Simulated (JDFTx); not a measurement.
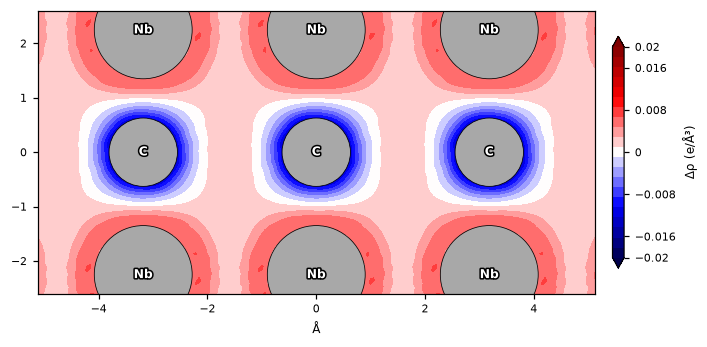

NbC. Difference of the valence pseudo-densities of two functionals at the same geometry, on the (011̄) plane of the calculation cell: one of PBEsol and RPBE less the other.

Both computed with JDFTx (plane waves, pseudopotentials), on the same k-point mesh. Grey discs cover the atomic cores.

```yaml
crystal:
  lattice:
    - [0.00000, 2.24935, 2.24935]
    - [2.24935, 0.00000, 2.24935]
    - [2.24935, 2.24935, 0.00000]
  atoms:
    - { symbol: Nb, position: [0.00000, 0.00000, 0.00000] }
    - { symbol: C, position: [0.50000, 0.50000, 0.50000] }
```

Which was subtracted from which, and what does the map show?

Answer. It is PBEsol less RPBE. Against RPBE, PBEsol gives more density around Nb (+0.005 e/Å³ on average at 1.1 Å from the nucleus) and less density around C (−0.007 e/Å³ on average at 0.8 Å from the nucleus).

Wall-clock times with 2 atoms in the input: PBEsol equation of state, 54 s; RPBE equation of state, 61 s. They ran on one thread of Arm Neoverse V1. Each time covers all that its run computed. The hosts were shared with other jobs, which can slow a run.
